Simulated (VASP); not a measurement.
**Band-structure calculation, with input and output: ScF3**

- system: ScF3 (Pm-3m, 4 atoms in the cell)
- method: DFT, r2SCAN, plane waves, PAW (VASP 6.6.1)

The structure derives from an entry of the Crystallography Open Database. The geometry comes from this level: r2SCAN (a point of a series of strains). It belongs to a series of runs on one base structure; here: hydrostatic strain +0.9%.

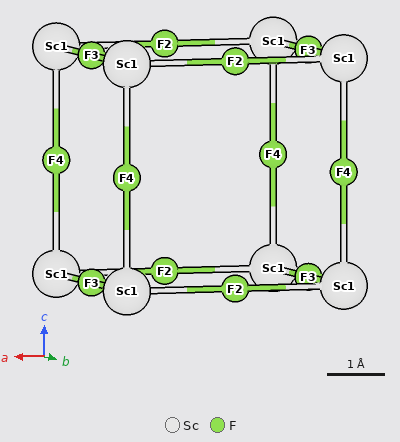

*The input geometry (ball-and-stick view of the cell of the calculation, seen at an oblique angle; atoms are numbered from 1 in the order of the input). An atom can appear more than once, as a periodic image.*

Near neighbours in the periodic cell (some may lie outside the picture): Sc has 6 F at 2.03 Å; F has 2 Sc at 2.03 Å.

**Summary**

| quantity | value |
| --- | --- |
| outcome | converged |
| space group (tolerance 0.01 Å) | Pm-3m (221) |
| electrons treated | 32 |
| free energy | −37.6275 eV |
| Fermi energy | −4.175 eV |
| band gap | 6.87 eV |
| pressure | −1.71 GPa |
| largest force (length of the vector) | under 0.001 eV/Å |
| hardware | 1 CPU thread, shared host |
| wall time | 1.9 min |
| peak memory | 0.19 GiB |

**INCAR**
```
ENCUT = 520.000000
SIGMA = 0.010000
EDIFF = 1.00e-07
ALGO = Normal
METAGGA = R2SCAN
PREC = Accurate
IBRION = -1
ISIF = 2
ISMEAR = 0
NBANDS = 24
NELM = 120
NSW = 0
LASPH = .TRUE.
LCHARG = .TRUE.
LELF = .TRUE.
LWAVE = .FALSE.
LREAL = .FALSE.
```

**KPOINTS**
```
KPOINTS created by Atomic Simulation Environment
0
Gamma
6 6 6
0 0 0
```

**KPOINTS_OPT**
```
special points
4
Reciprocal
0.0000000000 0.0000000000 0.0000000000 1
0.0000000000 0.5000000000 0.0000000000 1
0.5000000000 0.5000000000 0.0000000000 1
0.5000000000 0.5000000000 0.5000000000 1
```

**POSCAR**
```
Sc F
 1.0000000000000000
     4.0660238072999997    0.0000000000000000    0.0000000000000000
     0.0000000000000000    4.0660238072999997    0.0000000000000000
     0.0000000000000000    0.0000000000000000    4.0660238072999997
 Sc  F
   1   3
Cartesian
  0.0000000000000000  0.0000000000000000  0.0000000000000000
  2.0330119036499998  0.0000000000000000  0.0000000000000000
  0.0000000000000000  2.0330119036499998  0.0000000000000000
  0.0000000000000000  0.0000000000000000  2.0330119036499998
```

Launched with:
```bash
mpirun -np 1 vasp_std
```

**OSZICAR**
```
N       E                     dE             d eps       ncg     rms          rms(c)
DAV:   1     0.382057036027E+03    0.38206E+03   -0.15652E+04   968   0.137E+03
DAV:   2    -0.180726002047E+02   -0.40013E+03   -0.37851E+03  1256   0.433E+02
DAV:   3    -0.511853752320E+02   -0.33113E+02   -0.32757E+02  1336   0.144E+02
DAV:   4    -0.519914794312E+02   -0.80610E+00   -0.80546E+00  1184   0.218E+01
DAV:   5    -0.520108737450E+02   -0.19394E-01   -0.19392E-01  1320   0.316E+00    0.158E+01
DAV:   6    -0.375658094914E+02    0.14445E+02   -0.74954E+00  1448   0.435E+01    0.566E+00
DAV:   7    -0.376139916596E+02   -0.48182E-01   -0.22656E+00  1360   0.157E+01    0.358E+00
DAV:   8    -0.377450416208E+02   -0.13105E+00   -0.12101E+00  1360   0.118E+01    0.251E+00
DAV:   9    -0.376328472539E+02    0.11219E+00   -0.24074E-01  1440   0.641E+00    0.697E-01
DAV:  10    -0.376284562972E+02    0.43910E-02   -0.92358E-02  1240   0.226E+00    0.482E-01
DAV:  11    -0.376277015593E+02    0.75474E-03   -0.36159E-03  1048   0.515E-01    0.147E-01
DAV:  12    -0.376275027403E+02    0.19882E-03   -0.30596E-03  1256   0.450E-01    0.686E-02
DAV:  13    -0.376274771805E+02    0.25560E-04   -0.93481E-05  1080   0.725E-02    0.394E-02
DAV:  14    -0.376274557001E+02    0.21480E-04   -0.11529E-04  1368   0.878E-02    0.448E-03
DAV:  15    -0.376274560512E+02   -0.35111E-06   -0.16405E-06  1256   0.119E-02    0.531E-04
DAV:  16    -0.376274559831E+02    0.68045E-07   -0.84378E-08   816   0.290E-03
   1 F= -.37627456E+02 E0= -.37627456E+02  d E =-.115633E-23
       N       E                     dE             ncg
DAV:   1     0.788393848287E+03   -0.34196E+04      192
DAV:   2    -0.712236584954E+03   -0.15006E+04      224
DAV:   3    -0.859033900025E+03   -0.14680E+03      232
DAV:   4    -0.863799141056E+03   -0.47652E+01      256
DAV:   5    -0.863977081713E+03   -0.17794E+00      256
DAV:   6    -0.863981496498E+03   -0.44148E-02      264
DAV:   7    -0.863981502465E+03   -0.59669E-05      248
DAV:   8    -0.863981502507E+03   -0.42432E-07      200
```

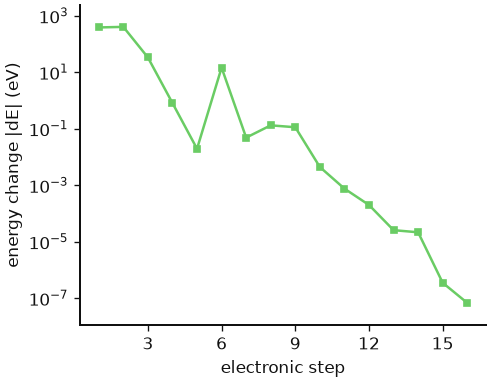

*Convergence of the self-consistent field: energy change |dE| against the electronic step.*

It takes 16 electronic steps. The density is held fixed in the first few steps, and dE rises again when its update begins.

**Parts of OUTCAR**
```
k-points           NKPTS =     20   k-points in BZ     NKDIM =     20   number of bands    NBANDS=     24

   NELECT =      32.0000    total number of electrons

   dimension x,y,z NGX =    30 NGY =   30 NGZ =   30
   dimension x,y,z NGXF=    60 NGYF=   60 NGZF=   60

  energy-cutoff  :      520.00
  volume of cell :       67.22
      direct lattice vectors                 reciprocal lattice vectors
     4.066023807  0.000000000  0.000000000     0.245940518  0.000000000  0.000000000
     0.000000000  4.066023807  0.000000000     0.000000000  0.245940518  0.000000000
     0.000000000  0.000000000  4.066023807     0.000000000  0.000000000  0.245940518

 k-points in reciprocal lattice and weights: KPOINTS created by Atomic Simulation Env
   0.00000000  0.00000000  0.00000000       0.005
   0.16666667  0.00000000  0.00000000       0.028
   0.33333333  0.00000000  0.00000000       0.028
   0.50000000  0.00000000  0.00000000       0.014
   0.16666667  0.16666667  0.00000000       0.056
   0.33333333  0.16666667  0.00000000       0.111
   0.50000000  0.16666667  0.00000000       0.056
   0.33333333  0.33333333  0.00000000       0.056
   0.50000000  0.33333333  0.00000000       0.056
   0.50000000  0.50000000  0.00000000       0.014
   0.16666667  0.16666667  0.16666667       0.037
   0.33333333  0.16666667  0.16666667       0.111
   0.50000000  0.16666667  0.16666667       0.056
   0.33333333  0.33333333  0.16666667       0.111
   0.50000000  0.33333333  0.16666667       0.111
   0.50000000  0.50000000  0.16666667       0.028
   0.33333333  0.33333333  0.33333333       0.037
   0.50000000  0.33333333  0.33333333       0.056
   0.50000000  0.50000000  0.33333333       0.028
   0.50000000  0.50000000  0.50000000       0.005

 E-fermi :  -4.1749

 k-point     1 :       0.0000    0.0000    0.0000
  band No.  band energies     occupation
      1     -52.0737      2.00000
      2     -29.7371      2.00000
      3     -29.7371      2.00000
      4     -29.7371      2.00000
      5     -25.3639      2.00000
      6     -25.1194      2.00000
      7     -25.1194      2.00000
      8      -5.9404      2.00000
      9      -5.9404      2.00000
     10      -5.9404      2.00000
     11      -4.7881      2.00000
     12      -4.7881      2.00000
     13      -4.7881      2.00000
     14      -4.7542      2.00000
     15      -4.7542      2.00000
     16      -4.7542      2.00000
     17       2.6224      0.00000
     18       2.6224      0.00000
     19       2.6224      0.00000
     20       4.0948      0.00000
     21       4.0948      0.00000
     22       4.2615      0.00000
     23      12.6979      0.00000
     24      12.6979      0.00000

 k-point     2 :       0.1667    0.0000    0.0000
  band No.  band energies     occupation
      1     -52.0727      2.00000
      2     -29.8519      2.00000
      3     -29.7362      2.00000
      4     -29.7362      2.00000
      5     -25.3119      2.00000
      6     -25.1182      2.00000
      7     -24.9607      2.00000
      8      -6.2081      2.00000
      9      -5.9086      2.00000
     10      -5.9086      2.00000
     11      -5.0004      2.00000
     12      -4.8935      2.00000
     13      -4.8935      2.00000
     14      -4.8152      2.00000
     15      -4.7640      2.00000
     16      -4.7640      2.00000
     17       2.6311      0.00000
     18       2.8224      0.00000
     19       2.8224      0.00000
     20       4.1010      0.00000
     21       4.4373      0.00000
     22       4.7252      0.00000
     23      11.0650      0.00000
     24      12.9662      0.00000

 k-point     3 :       0.3333    0.0000    0.0000
  band No.  band energies     occupation
      1     -52.0706      2.00000
      2     -30.0592      2.00000
      3     -29.7345      2.00000
      4     -29.7345      2.00000
      5     -25.2835      2.00000
      6     -25.1159      2.00000
      7     -24.5844      2.00000
      8      -6.8480      2.00000
      9      -5.8195      2.00000
     10      -5.8195      2.00000
     11      -5.2909      2.00000
     12      -5.1424      2.00000
     13      -5.1424      2.00000
     14      -4.8687      2.00000
     15      -4.7611      2.00000
     16      -4.7611      2.00000
     17       2.6486      0.00000
     18       3.2220      0.00000
     19       3.2220      0.00000
     20       4.1130      0.00000
     21       5.0331      0.00000
     22       5.8476      0.00000
     23       9.2077      0.00000
     24      13.5820      0.00000

 k-point     4 :       0.5000    0.0000    0.0000
  band No.  band energies     occupation
      1     -52.0696      2.00000
      2     -30.1538      2.00000
      3     -29.7336      2.00000
      4     -29.7336      2.00000
      5     -25.2776      2.00000
      6     -25.1145      2.00000
      7     -24.3930      2.00000
      8      -7.1843      2.00000
      9      -5.7451      2.00000
     10      -5.7451      2.00000
     11      -5.3851      2.00000
     12      -5.2927      2.00000
     13      -5.2927      2.00000
     14      -4.8951      2.00000
     15      -4.7591      2.00000
     16      -4.7591      2.00000
     17       2.6575      0.00000
     18       3.4226      0.00000
     19       3.4226      0.00000
     20       4.1188      0.00000
     21       5.3725      0.00000
     22       6.7094      0.00000
     23       8.0752      0.00000
     24      13.9480      0.00000

 k-point     5 :       0.1667    0.1667    0.0000
  band No.  band energies     occupation
      1     -52.0717      2.00000
      2     -29.8521      2.00000
      3     -29.8500      2.00000
      4     -29.7353      2.00000
      5     -25.2491      2.00000
      6     -25.0015      2.00000
      7     -24.9296      2.00000
      8      -6.2108      2.00000
      9      -6.1669      2.00000
     10      -5.8777      2.00000
     11      -5.2772      2.00000
     12      -4.9331      2.00000
     13      -4.9184      2.00000
     14      -4.8980      2.00000
     15      -4.8523      2.00000
     16      -4.6989      2.00000
     17       2.8233      0.00000
     18       2.8382      0.00000
     19       3.0056      0.00000
     20       4.2929      0.00000
     21       4.7720      0.00000
     22       5.0034      0.00000
     23      11.1627      0.00000
     24      11.4374      0.00000

 [... the levels of 14 k-points are left out ...]

 k-point    20 :       0.5000    0.5000    0.5000
  band No.  band energies     occupation
      1     -52.0614      2.00000
      2     -30.1453      2.00000
      3     -30.1453      2.00000
      4     -30.1453      2.00000
      5     -24.3860      2.00000
      6     -24.3860      2.00000
      7     -24.3860      2.00000
      8      -7.2480      2.00000
      9      -7.1229      2.00000
     10      -7.1229      2.00000
     11      -6.3234      2.00000
     12      -6.3234      2.00000
     13      -6.3234      2.00000
     14      -4.2428      2.00000
     15      -4.2428      2.00000
     16      -4.2428      2.00000
     17       4.0789      0.00000
     18       4.0789      0.00000
     19       4.0789      0.00000
     20       6.8042      0.00000
     21       6.8042      0.00000
     22       8.1627      0.00000
     23      11.7358      0.00000
     24      11.7670      0.00000

  Total       -0.7170546     -0.7170546     -0.7170546      0.0000000      0.0000000      0.0000000
  in kB      -17.0904324    -17.0904324    -17.0904324      0.0000000      0.0000000      0.0000000
  external PRESSURE =     -17.0904324 kB  Pullay stress =       0.0000000 kB

 POSITION                                       TOTAL-FORCE (eV/Angst)
 -----------------------------------------------------------------------------------
      0.00000      0.00000      0.00000         0.000000      0.000000      0.000000
      2.03301      0.00000      0.00000         0.000000      0.000000      0.000000
      0.00000      2.03301      0.00000         0.000000      0.000000      0.000000
      0.00000      0.00000      2.03301         0.000000      0.000000      0.000000
 -----------------------------------------------------------------------------------
    total drift:                                0.000000      0.000000      0.000000

  FREE ENERGIE OF THE ION-ELECTRON SYSTEM (eV)
  ---------------------------------------------------
  free  energy   TOTEN  =       -37.6274559831 eV

  energy  without entropy=      -37.6274559831  energy(sigma->0) =      -37.62745598
```

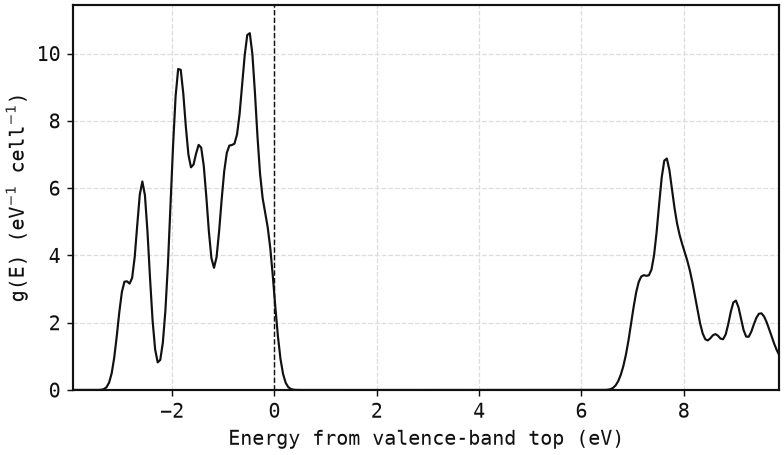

*Density of states (the curve is built from the levels of the k mesh with Gaussians 0.3 eV wide, which also blur the band edges), with energies from the valence-band top.*

There is a gap of 6.87 eV on the k-point mesh. Small ripples come from the finite k-point mesh.

Hardware used: one MPI rank of Intel Xeon Platinum 8488C. The machine was shared with other jobs.
